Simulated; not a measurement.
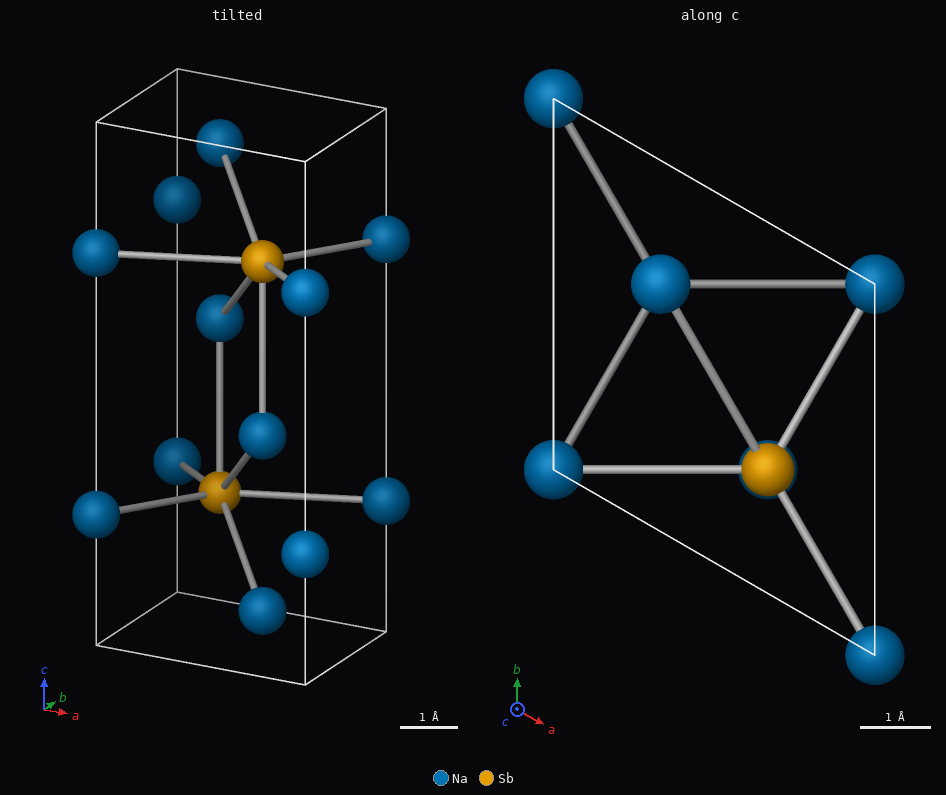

This ball-and-stick model is shown slightly off an axis and along the c axis. The frame is the conventional unit cell; atoms at its boundary are shown with their periodic copies.

Size of the cell: a = 5.32 Å, b = 5.32 Å, c = 9.46 Å, α = 90.00°, β = 90.00°, γ = 120.00°.

Contacts drawn as bonds: Na–Sb up to 3.96 Å (cut-off distances).

**Count the atoms and give the formula.**

Na₃Sb. The cell holds 6 Na, 2 Sb, counting shared atoms by their share.

**Which of the 230 space groups is it?**

P6_3/mmc (No. 194), with Na on 4f, Na on 2b and Sb on 2c.

**What is the topology of the bonding, in broad terms?**

The bonds build a three-dimensional framework.

It goes back to a structure listed in the Materials Project. It is drawn as it came out of a relaxation with the program, DFT, PBEsol, plane waves, PAW.

Timing: the PBEsol relaxation behind this (8 atoms in its input) needed 6.5 s of wall time on 2 threads of AMD EPYC 7R13 (Zen 3), with a peak memory of 0.75 GiB. The host was shared with other jobs. The program was a development build.
